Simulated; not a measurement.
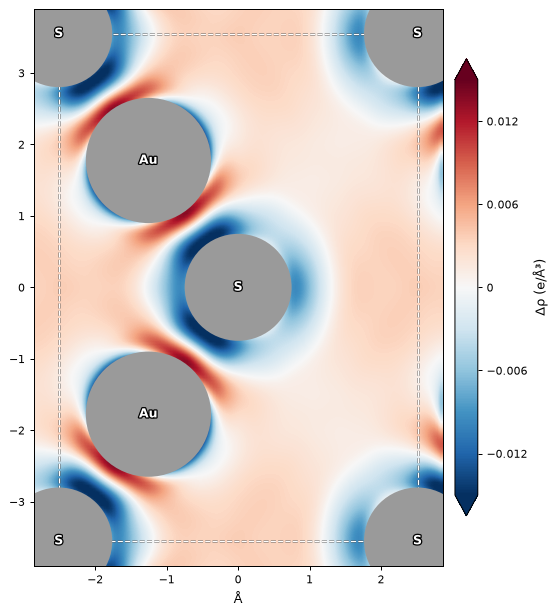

Au₂S: difference of two self-consistent densities at the same geometry, ρ(PBEsol) − ρ(r2SCAN), on the (11̄0) plane of the conventional cell. Grey discs cover the cores, where the PAW densities can't be compared. Cores are masked to 0.7 Å (S) and 0.9 Å (Au).

Space group Pn-3m. Spin-orbit coupling, left out here, splits and shifts the levels of such heavy elements, by tenths of an eV up to several eV.

Both runs: unnamed code, scalar-relativistic, plane waves and PAW, cutoffs of 420 and 500 eV, same k-points and PAW files (made with PBE).

Q: How does the change of level move the electrons?

A: Against r2SCAN, and outside the masked cores, the largest gain lies at the edge of the masked core of Au, and the largest loss, 0.015 e/Å³, lies 0.8 Å from a sulfur nucleus and 1.4 Å from a gold one. Bader charges are S −0.28 and Au +0.14 e with r2SCAN and S −0.20 and Au +0.10 e with PBEsol. At this volume the pressure is 17 GPa with r2SCAN and 14 GPa with PBEsol. The gap on the mesh is 1.70 eV with r2SCAN and 1.29 eV with PBEsol.

Run times: 53 s (PBEsol) and 75 s (base cell), on 2 threads of Arm Neoverse N1 (shared host).
